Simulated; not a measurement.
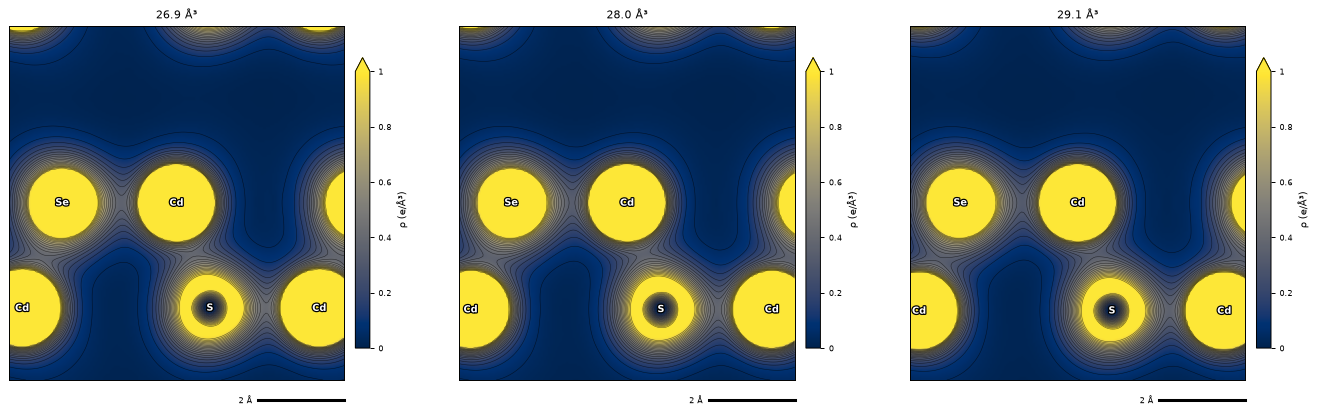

Cd2SeS. The valence electron density of cells scaled evenly to different volumes (given per atom above each panel), on the (110) plane of each (indices in the axes of the cell below), at one length scale and on one colour scale.

A structure from a database of computed crystals, not necessarily the ambient phase.

Method: Kohn-Sham DFT of a periodic cell, PBEsol, built-in PAW.

Core electrons are frozen (PAW), and the valence fields are smoothed inside the atomic spheres.

The largest cell:

```
CELL_PARAMETERS angstrom
4.35421 0.00000 0.00000
-2.17710 3.77085 0.00000
0.00000 0.00000 7.10009
ATOMIC_POSITIONS crystal
Cd 0.33333 0.66667 0.00964
Cd 0.00000 0.00000 0.49023
Se 0.33333 0.66667 0.62575
S 0.00000 0.00000 0.12238
```

| volume (Å³/atom) | Cd–S contact in the plane (Å) | ρ at its midpoint (e/Å³) | pressure (GPa) | gap on the mesh (eV) | 
| --- | --- | --- | --- | --- |
| 26.90 | 2.543 | 0.412 | −1.0 | 0.65 | 
| 28.02 | 2.578 | 0.387 | −2.9 | 0.56 | 
| 28.58 | 2.595 | ? | ? | ? | 
| 29.14 | 2.612 | 0.366 | −4.4 | 0.48 | 

> Estimate the missing row, and compare with the calculation.

Over the known rows ln ρ falls by 1.72 per Å of Cd–S distance (a least-squares line), which gives 0.377 e/Å³ at 2.595 Å; the calculation gives 0.376 e/Å³. For the pressure, a straight line in volume between the neighbouring rows gives −3.6 GPa; the calculation gives −3.7. For the gap on the mesh, a straight line in volume between the neighbouring rows gives 0.52 eV; the calculation gives 0.52.

Cost: 4 timed runs behind this (PBEsol single point; inputs of 4 atoms) took 4.8 to 5.3 s of wall time each, on one thread of Intel Xeon at 2.3 GHz. Launch command: `dft run input.yaml --threads 1 --pin off --max-ram 3584MiB --backend cpu --events-out ev --progress --plain --runs-dir out`. The hosts were shared with other jobs. The program was a development build.
